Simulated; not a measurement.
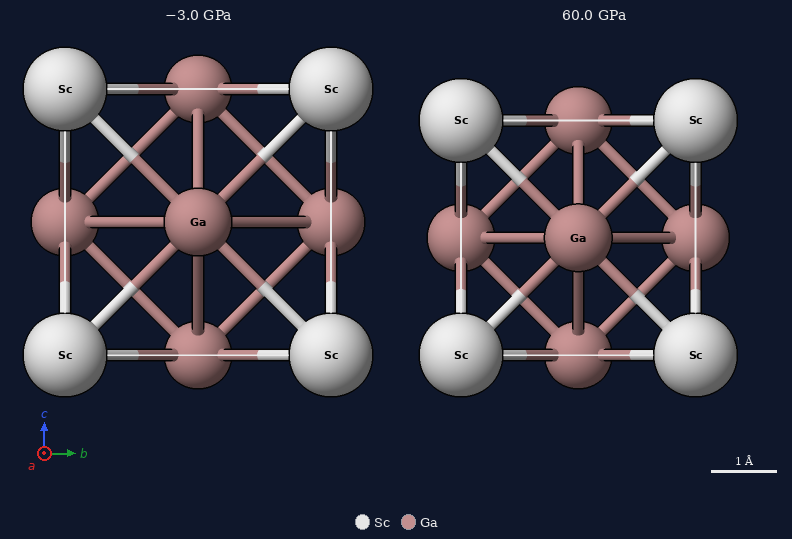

A crystal of ScGa3 (set up in Pm-3m), relaxed (cell and atoms) at several target pressures. The picture shows the first and the last member. Style: ball-and-stick. Shown: the cell of the calculation, along the a axis.

Computed with an electronic-structure code: DFT r2SCAN, scalar-relativistic, plane waves, PAW. (plane-wave cutoff 500 eV; k-point mesh 10 × 10 × 10 at −3.0 to 8.0, 12 × 12 × 12 at 15.0 to 60.0 GPa; occupations gaussian; smearing width 0.1 eV; no spin polarisation; cell and atoms relaxed; force threshold 0.008 eV/Å)

| pressure (GPa) | volume (Å³/atom) | a (Å) |
| --- | --- | --- |
| −3.0 | 17.586 | 4.128 |
| 0.0 | 16.922 | 4.075 |
| 3.0 | ? | ? |
| 8.0 | 15.597 | 3.966 |
| 15.0 | 14.763 | 3.894 |
| 30.0 | 13.543 | 3.784 |
| 60.0 | 12.054 | 3.640 |

Fill in the missing row.

Murnaghan's form V = V₀(1 + B′P/B₀)^(−1/B′), with V₀ = 16.922 Å³ from the row at zero pressure, fits the other rows with B₀ = 83.1 GPa and B′ = 4.01 (largest miss 0.010 Å³). At 3.0 GPa it gives 16.922 × (1 + 4.01 × 3.0/83.1)^(−1/4.01) = 16.361 Å³ per atom. The calculation gives 16.367 Å³/atom (a = 4.030 Å). The estimate is 0.006 Å³/atom too low. From the first member to the last: Ga–Sc 2.919 → 2.574 Å, Ga–Ga 2.919 → 2.574 Å.

The whole series:

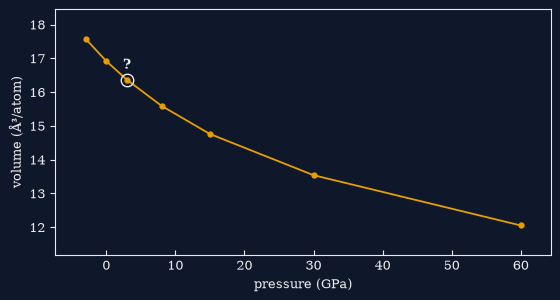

Each member starts from this one structure; whether another phase lies lower wasn't checked.

Timing: 7 of the runs behind this (inputs of 4 atoms) took 41 s to 2.5 min of wall time each (median 62 s), on one thread of Arm Neoverse V2 or Intel Xeon at 2.5 GHz (Skylake/Cascade Lake). For example: r2SCAN cell relaxation, 2.5 min. Launch command: `dft run input.yaml --threads 1 --pin off --max-ram 2560MiB --backend cpu --events-out ev --progress --plain --runs-dir out`. The hosts were shared with other jobs. The program was a development build.
